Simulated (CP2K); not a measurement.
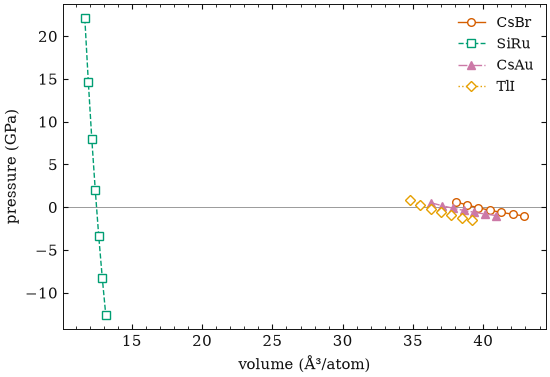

The picture above shows the pressure against volume, with one curve for each compound, for CsAu, CsBr, SiRu and TlI (all in space group Pm-3m (No. 221)).

Calculation (CP2K 2026.2): DFT in Gaussian orbitals with a plane-wave density, no spin polarisation; energies at scaled volumes of the given cell, shape and fractions fixed, counted from the fit's minimum, third-order Birch-Murnaghan fit. Level: PBEsol.

```json
{"setting": "occupations", "value": "Fermi–Dirac"}
{"setting": "smearing width", "value": "0.05 eV"}
{"setting": "potentials", "value": "GTH PBE with UZH TZVP basis"}
```

Settings that differ: CsBr: density cutoff 6120 eV, k mesh 6×6×6; SiRu: density cutoff 6120 eV, k mesh 9×9×9; CsAu: density cutoff 6800 eV, k mesh 6×6×6; TlI: density cutoff 6120 eV, k mesh 6×6×6.

Order the curves by fitted equilibrium volume, smallest first.

SiRu 12.487, TlI 35.971, CsAu 37.493, CsBr 39.460 Å³/atom.

For CsBr: read off the course of the pressure.

It falls from 0.62 GPa at volume 38.04 Å³/atom to −1.03 GPa at 42.90 Å³/atom, and changes sign near 39.46 Å³/atom.

For SiRu: what does the pressure do across the range?

It falls from 22.07 GPa at volume 11.66 Å³/atom to −12.57 GPa at 13.14 Å³/atom, and changes sign near 12.49 Å³/atom.

For CsAu: read off the course of the pressure.

It falls from 0.51 GPa at volume 36.284 Å³/atom to −0.98 GPa at 40.916 Å³/atom, and changes sign near 37.51 Å³/atom.

Keep in mind: spin-orbit coupling left out, heavy elements (CsAu, TlI).

Cost: 4 timed runs behind this (PBEsol equation of state; inputs of 2 atoms) needed 72 s to 7.8 min of wall time each, on one thread of various Arm Neoverse and Intel Xeon processors. The hosts were shared with other jobs, which can slow a run.
